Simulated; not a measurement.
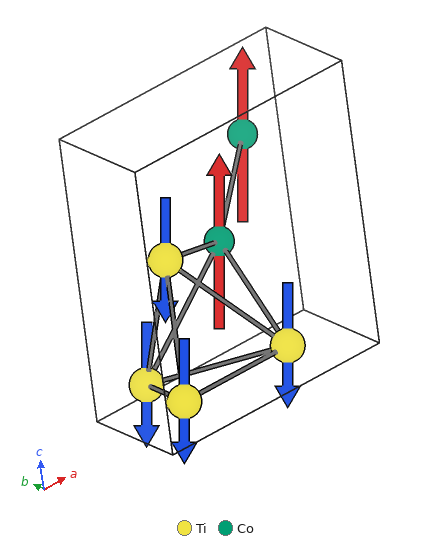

The crystal in a ball-and-stick representation, seen slightly off an axis. Thin lines show the simulation cell, with boundary atoms drawn in all their periodic places. Arrows are the site magnetic moments above 0.25 μB; longer means larger, and red and blue are up and down (without spin-orbit coupling the axis itself is arbitrary).

This is the state reached for Ti2Co. Run with DFT r2SCAN, scalar-relativistic, plane waves, PAW and these settings: a 500 eV plane-wave basis, k-mesh 8×8×8, Gaussian smearing of 0.05 eV, collinear spins.

Question: Describe the spin arrangement.

Answer: Ferrimagnetic (within this cell). Site moments: 4 Ti −0.6 μB and 2 Co +2.0 μB. The net spin moment of the whole cell is 0.4 μB, including what lies between the atoms and on sites without an arrow.

The structure comes from a structure as deposited in the Crystallography Open Database. The cell was then set to another volume. The program was used for an electronic-structure calculation on it.

Run time: the r2SCAN single point behind this (6 atoms in its input) took 1.9 min of wall time on 4 threads of Arm Neoverse V1, with a peak memory of 2.3 GiB. The host was shared with other jobs. The program was a development build.
